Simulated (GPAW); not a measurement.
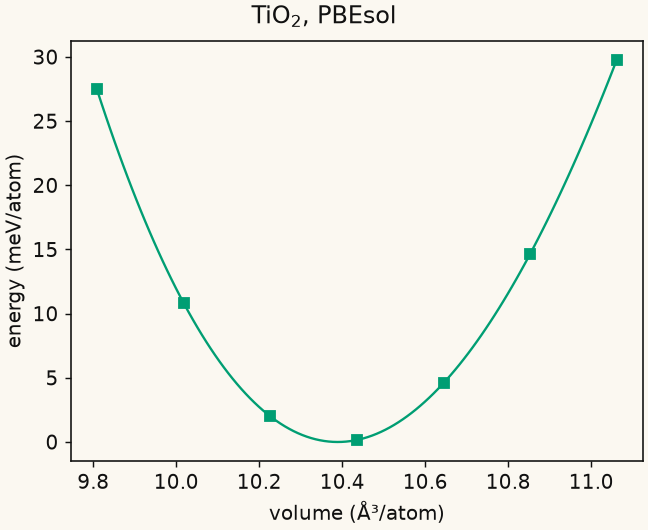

The picture above shows the energy against volume for TiO₂, space group P4_2/mnm (No. 136).

The given structure:
```yaml
crystal:
  lattice:
    - [4.59984, 0.00000, 0.00000]
    - [0.00000, 4.59984, 0.00000]
    - [0.00000, 0.00000, 2.95921]
  atoms:
    - { symbol: Ti, position: [0.00000, 0.00000, 0.50000] }
    - { symbol: Ti, position: [0.50000, 0.50000, 0.00000] }
    - { symbol: O, position: [0.30432, 0.30432, 0.50000] }
    - { symbol: O, position: [0.19568, 0.80432, 0.00000] }
    - { symbol: O, position: [0.80432, 0.19568, 0.00000] }
    - { symbol: O, position: [0.69568, 0.69568, 0.50000] }
```

Method: PAW DFT in plane waves, on a grid or in atomic orbitals, no spin polarisation; energies at scaled volumes of the given cell, shape and fractions fixed, counted from the fit's minimum, third-order Birch-Murnaghan fit (GPAW 26.7.0). Level: PBEsol.

k mesh 6×6×9; occupations Fermi–Dirac; smearing width 0.05 eV; potentials PAW data sets made by gpaw setup for the functional; wave cutoff 800 eV; program settings basis pw.

From this curve and the settings, what does the calculation give for the pressure at the same points?

The pressure falls from 15.57 GPa at volume 9.81 Å³/atom to −13.77 GPa at 11.06 Å³/atom, and changes sign near 10.38 Å³/atom.

| volume (Å³/atom) | pressure (GPa) |
| --- | --- |
| 9.81 | 15.57 |
| 10.02 | 9.29 |
| 10.23 | 3.65 |
| 10.44 | −1.42 |
| 10.64 | −5.98 |
| 10.85 | −10.08 |
| 11.06 | −13.77 |

Keep in mind: the atomic fractions, and in a volume scan the shape, are frozen while scaling, which makes layered, chain and framework solids too stiff.

The PBEsol equation of state behind this (6 atoms in its input) took 5.5 min of wall time on 4 MPI ranks of Arm Neoverse V1. The host was shared, so the time is rough.
